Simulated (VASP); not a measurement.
# BN: a changed input and its effect

System: BN (Fmm2, 2 atoms in the cell).
Method of run 1: Kohn-Sham DFT of a periodic cell, r2SCAN, VASP PAW PBE potentials, recommended, no spin polarisation (VASP 6.6.1).

The structure derives from a Materials Project entry. 

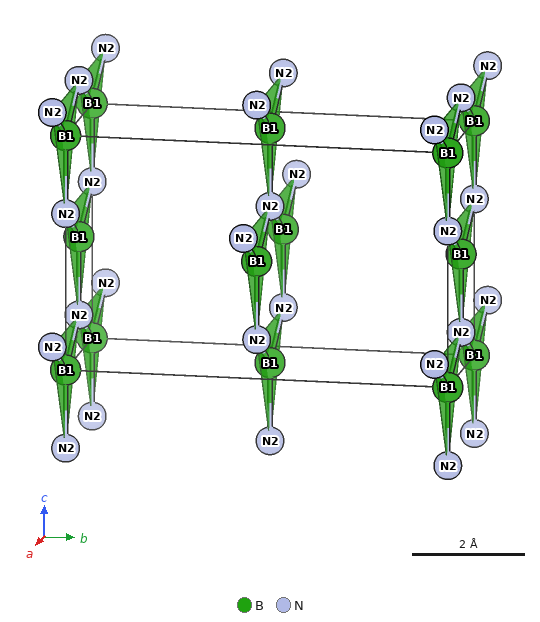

Fig. 1: The input geometry (polyhedral view of the cell 4 times as large as that of the calculation, set on its symmetry axes, seen slightly off an axis; polyhedra are completed across the faces of the cell; atoms are numbered from 1 in the order of the input).

### INCAR, run 1
```
ALGO = Normal
EDIFF = 1E-7
EDIFFG = -0.005
ENCUT = 600
IBRION = 2
ISIF = 3
ISMEAR = 0
LASPH = T
LCHARG = F
LMIXTAU = T
LREAL = F
LWAVE = F
METAGGA = R2SCAN
NELM = 60
NSW = 90
PREC = Accurate
SIGMA = 0.02
```

### KPOINTS, run 1
```
k-points
0
Gamma
  12 12 12
```

### POSCAR, run 1
```
BN
1.0
    0.0000000000      3.4953158300      2.1660912400
    1.2516321000      0.0000000000      2.1660912400
    1.2516321000      3.4953158300      0.0000000000
B N
1 1
Direct
    0.0000486500      0.0000486500      0.9999513500
    0.6666513400      0.6666513400      0.3333486600
```

Command:
```bash
cat potpaw_PBE.64/B/POTCAR potpaw_PBE.64/N/POTCAR > POTCAR
mpirun -np 1 vasp_std > vasp.out
```

Hardware: 1 thread of Intel Xeon @ 2.90GHz (Ice Lake), 64 GiB of memory available, shared host.

### OSZICAR and lines of OUTCAR (run 1)
```
N       E                     dE             d eps       ncg     rms          rms(c)
DAV:   1     0.160370760543E+02    0.16037E+02   -0.52192E+03  4552   0.106E+03
DAV:   2    -0.227748311771E+02   -0.38812E+02   -0.37175E+02  6192   0.201E+02
DAV:   3    -0.233748183874E+02   -0.59999E+00   -0.59999E+00  5440   0.307E+01
DAV:   4    -0.233764324077E+02   -0.16140E-02   -0.16140E-02  7440   0.135E+00
DAV:   5    -0.233764327502E+02   -0.34244E-06   -0.34244E-06  5472   0.173E-02    0.777E+00
DAV:   6    -0.192859430810E+02    0.40905E+01   -0.42525E+00  6368   0.156E+01    0.421E+00
DAV:   7    -0.193191352344E+02   -0.33192E-01   -0.69851E-01  6136   0.753E+00    0.193E+00
[...]
DAV:   2    -0.192974903928E+02    0.81371E-05   -0.36795E-05  5392   0.480E-02    0.603E-03
DAV:   3    -0.192974877238E+02    0.26691E-05   -0.31427E-06  5784   0.181E-02    0.218E-03
DAV:   4    -0.192974907085E+02   -0.29848E-05   -0.63237E-07  4808   0.102E-02    0.853E-04
DAV:   5    -0.192974873726E+02    0.33359E-05   -0.38463E-07  4496   0.935E-03    0.305E-04
DAV:   6    -0.192974896579E+02   -0.22853E-05   -0.87921E-08  4648   0.492E-03    0.169E-04
DAV:   7    -0.192974886617E+02    0.99617E-06   -0.23800E-08  4536   0.207E-03    0.906E-05
DAV:   8    -0.192974891350E+02   -0.47330E-06   -0.46405E-09  2264   0.873E-04    0.221E-05
DAV:   9    -0.192974890065E+02    0.12849E-06   -0.44562E-10  2248   0.282E-04    0.103E-05
DAV:  10    -0.192974890961E+02   -0.89563E-07   -0.17516E-10  2240   0.181E-04
  12 F= -.19297489E+02 E0= -.19297489E+02  d E =-.408000E-05
[... from OUTCAR:]
  free energy    TOTEN  =       -19.29748910 eV
  energy without entropy =      -19.29748910  energy(sigma->0) =      -19.29748910
 E-fermi :   1.8967     XC(G=0): -10.4695     alpha+bet :-10.5542
  free  energy   TOTEN  =       -19.2974890961 eV
  energy  without entropy=      -19.2974890961  energy(sigma->0) =      -19.29748910
```

For run 2 the input was changed thus:
```diff
+BPARAM = 11.95
+CPARAM = 0.0093
+IVDW_NL = 2
+LUSE_VDW = T
```

How does run 2 compare with run 1?

The total energies belong to different models, so their difference says nothing on which is more stable or more accurate. The gap on the mesh goes from 4.31 to 3.99 eV. The volume per atom goes from 9.37 to 8.87 Å³. The SCF takes 188 iterations over all geometry steps against 141. On the same kind of shared host run 2 took about 1.7 times as long.

### OSZICAR and lines of OUTCAR (run 2)
```
N       E                     dE             d eps       ncg     rms          rms(c)
DAV:   1     0.161623995099E+02    0.16162E+02   -0.52156E+03  4552   0.106E+03
DAV:   2    -0.225812346911E+02   -0.38744E+02   -0.37124E+02  6192   0.200E+02
DAV:   3    -0.231798797163E+02   -0.59865E+00   -0.59865E+00  5392   0.307E+01
DAV:   4    -0.231815250016E+02   -0.16453E-02   -0.16453E-02  7464   0.137E+00
DAV:   5    -0.231815253356E+02   -0.33395E-06   -0.33395E-06  5456   0.172E-02    0.774E+00
DAV:   6    -0.191039578046E+02    0.40776E+01   -0.42053E+00  6360   0.155E+01    0.420E+00
DAV:   7    -0.191380615662E+02   -0.34104E-01   -0.70160E-01  6136   0.750E+00    0.193E+00
[...]
       N       E                     dE             d eps       ncg     rms          rms(c)
DAV:   1    -0.191213062732E+02   -0.11075E-05   -0.95374E-06  5760   0.323E-02    0.213E-03
DAV:   2    -0.191213062569E+02    0.16261E-07   -0.18114E-07  5696   0.510E-03
  16 F= -.19121306E+02 E0= -.19121306E+02  d E =-.100407E-05
       N       E                     dE             d eps       ncg     rms          rms(c)
DAV:   1    -0.191213074379E+02   -0.11647E-05   -0.82607E-05  5768   0.947E-02    0.644E-03
DAV:   2    -0.191213069075E+02    0.53042E-06   -0.13859E-06  6192   0.136E-02    0.373E-03
DAV:   3    -0.191213065749E+02    0.33255E-06   -0.11111E-06  6208   0.108E-02    0.342E-04
DAV:   4    -0.191213066282E+02   -0.53250E-07   -0.19880E-07  4576   0.607E-03
  17 F= -.19121307E+02 E0= -.19121307E+02  d E =-.137530E-05
[... from OUTCAR:]
  free energy    TOTEN  =       -19.12130663 eV
  energy without entropy =      -19.12130663  energy(sigma->0) =      -19.12130663
 E-fermi :   2.4580     XC(G=0): -10.9127     alpha+bet :-11.1518
  free  energy   TOTEN  =       -19.1213066282 eV
  energy  without entropy=      -19.1213066282  energy(sigma->0) =      -19.12130663
```

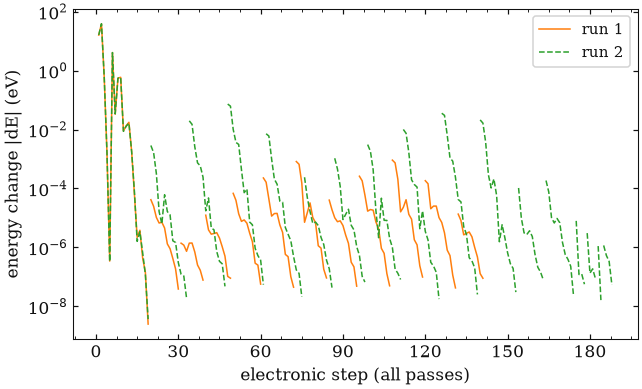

Fig. 2: Convergence of the two runs: energy change |dE| against the electronic step. A break in a curve parts two SCF passes. Run 1 takes 141 steps in all, and run 2 takes 188.

### The two runs side by side

| quantity | run 1 | run 2 |
| --- | --- | --- |
| outcome | converged | converged |
| free energy per atom (eV) | −9.6487 | −9.5607 |
| gap on the mesh (eV) | 4.31 | 3.99 |
| pressure (GPa) | −0.04 | 0.03 |
| volume per atom (Å³) | 9.37 | 8.87 |
| largest force (eV/Å) | 0.000 | 0.001 |
| SCF iterations | 141 | 188 |
| irreducible k-points | 280 | 280 |

For run 2: The volume changed by more than 5 % on the plane waves of the start, so the result carries a basis error; a second relaxation from the end is advised.

Of two timed runs behind this (inputs of 2 atoms), the shorter needed 32 min of wall time and the longer 53 min, on one MPI rank of Intel Xeon Platinum 8375C (Ice Lake). Of these: r2SCAN cell relaxation, 32 min. The machines were shared, so the times are rough.
